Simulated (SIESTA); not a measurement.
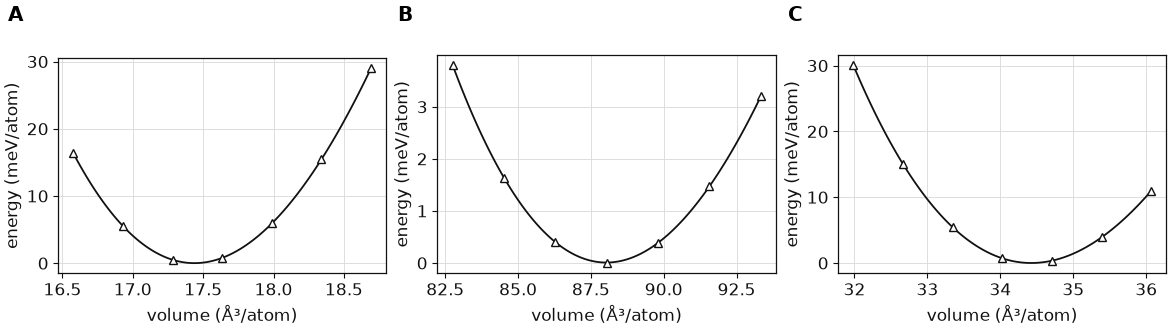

Each panel shows the energy against volume for one of these solids: Bi, C2/m (No. 12); Rb, Im-3m (No. 229); Ti, P6_3/mmc (No. 194).

How it was computed, with SIESTA 5.4.2: DFT in numerical atomic orbitals with pseudopotentials, no spin polarisation; energies at scaled volumes of the given cell, shape and fractions fixed, counted from the fit's minimum, third-order Birch-Murnaghan fit. Level: PBE.

### Which panel belongs to which solid?

A is Ti (energy from 0.46 meV/atom to 29.04 meV/atom, V0 17.44 Å³/atom, B0 114 GPa); B is Rb (energy from 0.00 meV/atom to 3.80 meV/atom, V0 88.03 Å³/atom, B0 3.5 GPa); C is Bi (energy from 0.32 meV/atom to 30.07 meV/atom, V0 34.42 Å³/atom, B0 48.7 GPa).

For Bi, limits of the calculation: mulliken charges mean little with such far-reaching orbitals; spin-orbit coupling left out, heavy elements; the atomic fractions, and in a volume scan the shape, are frozen while scaling, which makes layered, chain and framework solids too stiff.

For Rb, limits of the calculation: mulliken charges mean little with such far-reaching orbitals.

For Ti, limits of the calculation: mulliken charges mean little with such far-reaching orbitals; the atomic fractions, and in a volume scan the shape, are frozen while scaling, which makes layered, chain and framework solids too stiff.

Timing: 3 timed runs behind this (PBE equation of state) took 3.1 to 7.4 min of wall time each, on one thread of various AMD EPYC, Arm Neoverse and Intel Xeon processors. The hosts were shared with other jobs.
